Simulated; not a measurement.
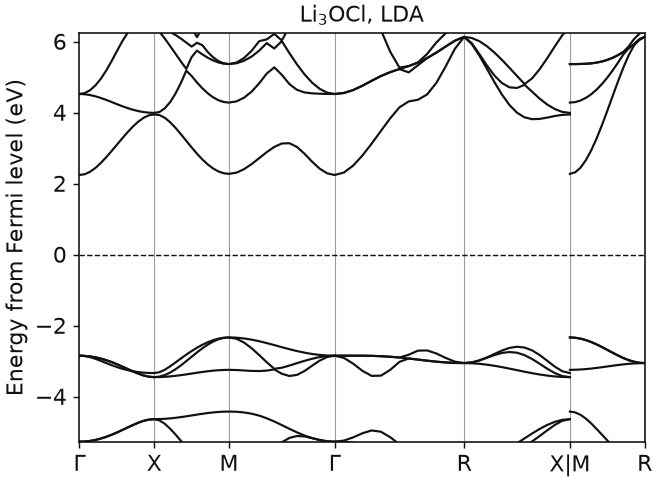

What does this figure show?

Band structure of cubic antiperovskite-type Li3OCl, space group Pm-3m, 5 atoms in the cell (cubic a = 3.908 Å). LDA, built-in PAW, no spin polarisation, no spin-orbit coupling, 7×7×7 k mesh, 420 eV cutoff, Fermi-Dirac smearing of 0.05 eV. Energies are counted from the Fermi level.

The material is gapped. The gap along this path is 4.58 eV, from the valence-band top at M to the conduction-band bottom at Γ; the smallest direct gap, at M, is only slightly larger at 4.61 eV. At M the lowest conduction band lies only 0.03 eV higher. Two bands meet at the valence-band top at M: it is doubly degenerate (spin aside). The top valence band spans 1.0 eV and the lowest conduction band 3.9 eV. The direct gaps are 5.09 eV at Γ, 7.29 eV at X and 4.61 eV at M.

The PAW data sets were made with another functional. LDA, GGA and most meta-GGA functionals understate gaps. The cell is at −5 GPa in this functional. The cell comes from a database of computed structures, and whether it is the stable form of this composition wasn't checked.

A run of the LDA band structure behind this (5 atoms in its input) took 4 s on one thread of Intel Xeon at 2.3 GHz, with a peak memory of 0.35 GiB. The command was `dft run input.yaml --threads 1 --pin off --max-ram 3584MiB --backend cpu --events-out ev --progress --plain --runs-dir out`. The host was shared, so the time is rough. The program was a development build.
